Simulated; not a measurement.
System: FeB, space group Cmcm (No. 63).

Structure:
```
CELL_PARAMETERS angstrom
1.45245 -3.79190 0.00000
1.45245 3.79190 0.00000
0.00000 0.00000 2.92077
ATOMIC_POSITIONS crystal
Fe 0.85423 0.14577 0.75000
Fe 0.14577 0.85423 0.25000
B 0.56661 0.43339 0.75000
B 0.43339 0.56661 0.25000
```

One of the inputs:
```
crystal:
  lattice:
    - [1.45245122, -3.79189529, 0.0]
    - [1.45245122, 3.79189529, 0.0]
    - [0.0, 0.0, 2.92077102]
  atoms:
    - { symbol: Fe, position: [0.85423014, 0.14576986, 0.75], spin: 4.0 }
    - { symbol: Fe, position: [0.14576986, 0.85423014, 0.25], spin: -4.0 }
    - { symbol: B, position: [0.56660974, 0.43339026, 0.75] }
    - { symbol: B, position: [0.43339026, 0.56660974, 0.25] }
basis:
  ecutwfc: 420
kpoints:
  mp_grid: { grid: [16, 16, 14] }
hamiltonian:
  xc: pbe
scf:
  occupations: { method: gaussian, width: 0.1 }
  lower_state_search: "off"
output:
  forces: true
  stress: true
  eigenvalues: true
  populations: true
magnetization:
  spin_polarized: true
```

Run as:
```bash
dft run input.yaml --threads 1 --pin off --max-ram 2560MiB --backend cpu --events-out ev --progress --plain --runs-dir out
```

Calculation: several magnetic starts of one crystal ranked at fixed atoms, signs over the magnetic atoms (u up, d down), a propagation vector with a half doubling the cell with reversed moments; plane-wave DFT of a periodic cell. Level: PBE.

cell charge 0 e; exact exchange fraction 0; potentials PAW default; wave cutoff 420 eV; k mesh 16x16x14; k shift none; occupation rule Gaussian; occupation width 0.1 eV.

The k mesh is that of the cell as given; doubled cells use half as many points along the doubled vectors; key: 1 = non-magnetic; 2 = ferromagnetic; 3 = parallel large; 4 = antiferromagnetic (signs ud); 5 = antiferromagnetic doubled q=(0 0 1/2); 6 = antiferromagnetic doubled q=(0 1/2 0); 7 = parallel small.

Predict the energy above the lowest of each magnetic start.

Among these starts the lowest are no. 2, no. 3 and no. 7, which are equal within what the calculation resolves; the next, no. 4, is 34 meV/atom higher.

```json
{"magnetic start": "no. 1", "energy above the lowest (meV/atom)": "109", "largest site moment (μB)": "0.000", "final order": "non-magnetic"}
{"magnetic start": "no. 2", "energy above the lowest (meV/atom)": "0", "largest site moment (μB)": "1.532", "final order": "ferromagnetic"}
{"magnetic start": "no. 3", "energy above the lowest (meV/atom)": "0", "largest site moment (μB)": "1.532", "final order": "ferromagnetic"}
{"magnetic start": "no. 4", "energy above the lowest (meV/atom)": "34", "largest site moment (μB)": "1.192", "final order": "antiferromagnetic"}
{"magnetic start": "no. 5", "energy above the lowest (meV/atom)": "61", "largest site moment (μB)": "1.137", "final order": "antiferromagnetic"}
{"magnetic start": "no. 6", "energy above the lowest (meV/atom)": "70", "largest site moment (μB)": "1.121", "final order": "antiferromagnetic"}
{"magnetic start": "no. 7", "energy above the lowest (meV/atom)": "0", "largest site moment (μB)": "1.532", "final order": "ferromagnetic"}
```

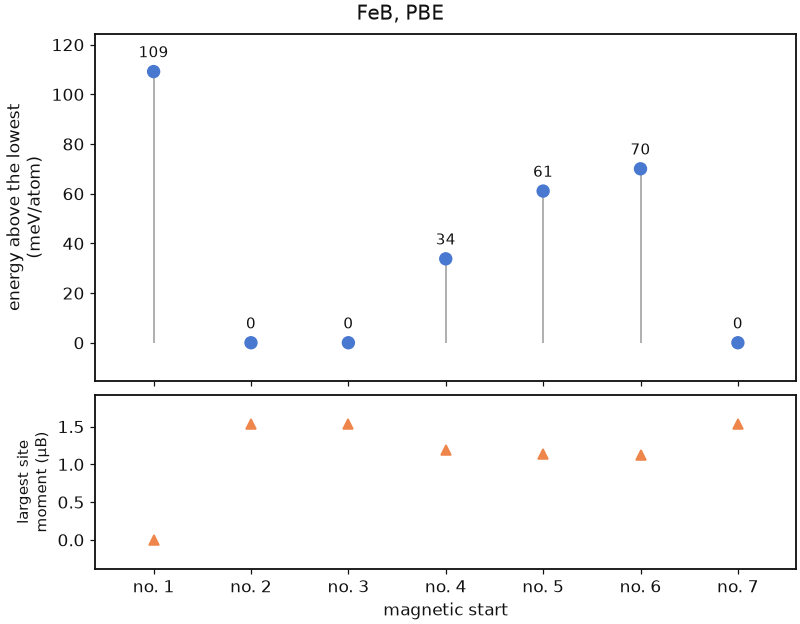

Cost: 7 timed runs behind this (PBE single point; inputs of 4 to 8 atoms) took 22 s to 3.7 min of wall time each (median 2.5 min), on one thread of Arm Neoverse V1. The hosts were shared, so the times are rough. The program was a development build.
